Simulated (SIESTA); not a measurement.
## A series of single points on InAs

System: InAs (Fm-3m, 2 atoms in the cell).
Method: Kohn-Sham DFT of a periodic cell, PBEsol, PseudoDojo 0.4 standard, converted to PSML, no spin polarisation (SIESTA 5.4.2).

The 7 runs differ only in the geometry, by an even scaling of the cell at fixed fractional positions. The structure derives from a Materials Project entry.

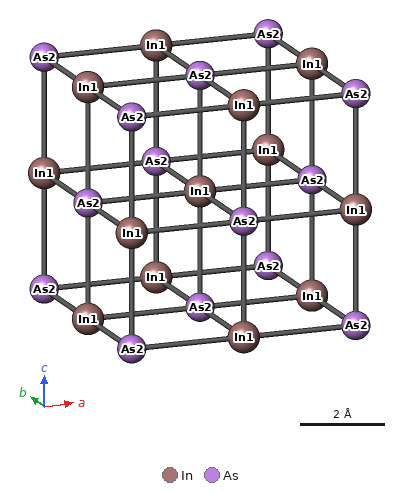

Figure 1. The structure of run 4 (ball-and-stick view of the cell 4 times as large as that of the calculation, set on its symmetry axes, seen slightly off an axis; atoms are numbered from 1 in the order of the input). An atom can appear more than once, as a periodic image.

**Input of run 4**
```
SystemName                      InAs
SystemLabel                     InAs
NumberOfSpecies                 2
NumberOfAtoms                   2
%block ChemicalSpeciesLabel
  1  49 In
  2  33 As
%endblock ChemicalSpeciesLabel

LatticeConstant                 1.0 Ang
%block LatticeVectors
     0.0000000000     2.8773040000     2.8773040000
     2.8773040000     0.0000000000     2.8773040000
     2.8773040000     2.8773040000     0.0000000000
%endblock LatticeVectors
AtomicCoordinatesFormat         Fractional
%block AtomicCoordinatesAndAtomicSpecies
     0.5000000000     0.5000000000     0.5000000000  1  In
     0.0000000000     0.0000000000     0.0000000000  2  As
%endblock AtomicCoordinatesAndAtomicSpecies

%block kgrid.MonkhorstPack
    8   0   0  0.0
    0   8   0  0.0
    0   0   8  0.0
%endblock kgrid.MonkhorstPack
XC.Functional                   GGA
XC.Authors                      PBEsol
PAO.BasisSize                   DZP
PAO.EnergyShift                 0.003 Ry
Mesh.Cutoff                     500 Ry
OccupationFunction              FD
ElectronicTemperature           0.05 eV
MaxSCFIterations                120
SCF.MustConverge                false
SCF.Mixer.Method                Pulay
SCF.Mixer.Weight                0.25
SCF.Mixer.History               8
SCF.DM.Tolerance                5.0e-05
SCF.H.Tolerance                 1.0e-03 eV
WriteForces                     true
Charge.Mulliken                 end
%block PAO.Basis
  In 4
  n=5 0 2
    6.955 0.000
  n=5 1 2
    9.500 0.000
  n=4 2 2
    4.114 0.000
  n=5 2 1
    9.500
  As 4
  n=4 0 2
    5.501 0.000
  n=4 1 2
    7.312 0.000
  n=3 2 2
    2.890 0.000
  n=4 2 1
    7.312
%endblock PAO.Basis
```

Command:
```bash
siesta InAs.fdf > InAs.out 2>&1
```

Run 5 differs from it as follows:
```diff
-     0.0000000000     2.8773040000     2.8773040000
-     2.8773040000     0.0000000000     2.8773040000
-     2.8773040000     2.8773040000     0.0000000000
+     0.0000000000     2.8963595487     2.8963595487
+     2.8963595487     0.0000000000     2.8963595487
+     2.8963595487     2.8963595487     0.0000000000
```

**Results, with one run withheld**

| run | volume per atom (Å³) | free energy per atom, from the lowest run given (meV) | pressure (GPa) |
| --- | --- | --- | --- |
| 1 | 22.392 | 1.56 | 1.26 |
| 2 | 22.868 | 0.00 | −0.17 |
| 3 | 23.344 | 2.48 | −1.48 |
| 4 | 23.821 | 8.53 | −2.53 |
| 5 | 24.297 | ? | ? |
| 6 | 24.774 | 29.54 | −4.53 |
| 7 | 25.250 | 44.35 | −5.39 |

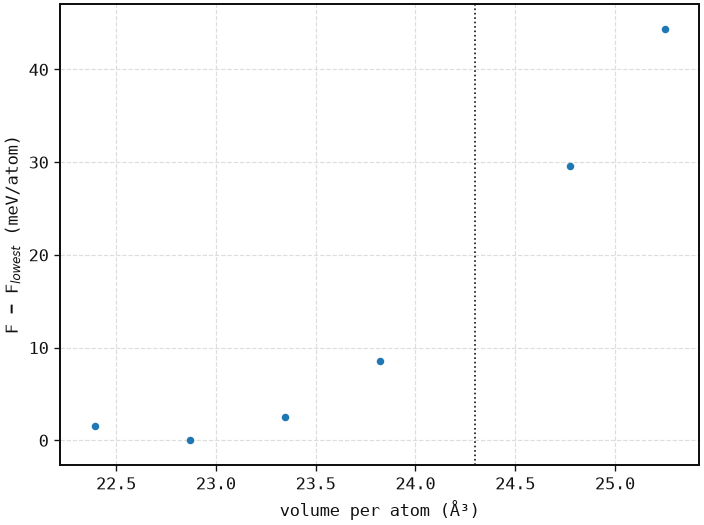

Figure 2. Free energy per atom of the runs given; the dotted line marks run 5.

Fit the runs given and predict run 5.

A cubic polynomial in V^(−2/3) (the Birch–Murnaghan form), fitted to the 6 runs given, misses them by at most 0.10 meV per atom. With x = V^(−2/3) − 0.12118 Å⁻², it reads F = 6.6918 − 4195.8 x + 6.6396e+05 x² − 9.4517e+05 x³ (meV per atom). At run 5 it gives 17.57 meV per atom, and the run itself gives 17.54. The slope of the fit gives a pressure −dF/dV of −3.58 GPa there, and the run prints −3.52 GPa. The two needn't agree exactly: the fit is approximate, and the printed stress carries an error of its own. The fit has its minimum at 22.802 Å³ per atom, where V d²F/dV² gives 63.3 GPa: the bulk modulus at this level, since symmetry fixes the shape and the positions.

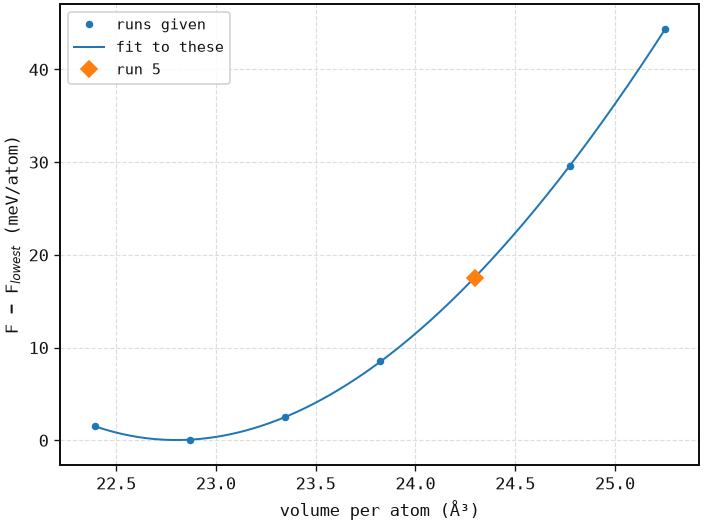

Figure 3. The fit and the withheld run.

**Some lines of the output (run 5)**
```
[...]
outcell: Cell volume (Ang**3)        :     48.5945
stepf: Fermi-Dirac step function
siesta: Etot    =     -4685.710395
siesta: FreeEng =     -4685.721287
        iscf     Eharris(eV)        E_KS(eV)     FreeEng(eV)     dDmax    Ef(eV) dHmax(eV)
siesta: E_KS(eV) =            -4686.0426
siesta: E_KS - E_eggbox =     -4686.0426
siesta: Etot    =     -4686.042575
siesta: FreeEng =     -4686.054547
siesta:         Fermi =      -4.933381
siesta: Cell volume =         48.594533 Ang**3
    Orbital volume contribution        =           2.853715 eV
```

Notes: Points of doubt noted for this run: mulliken charges of long orbitals. With a small basis of atomic orbitals these values can differ much from converged plane-wave results.

Cost: 7 timed runs behind this (PBEsol single point; inputs of 2 atoms) needed 54 to 68 s of wall time each (median 60 s), on one thread of Arm Neoverse V1. Launch command of the longest: `siesta < InAs.fdf > InAs.out 2>&1`. The hosts were shared with other jobs, which can slow a run.
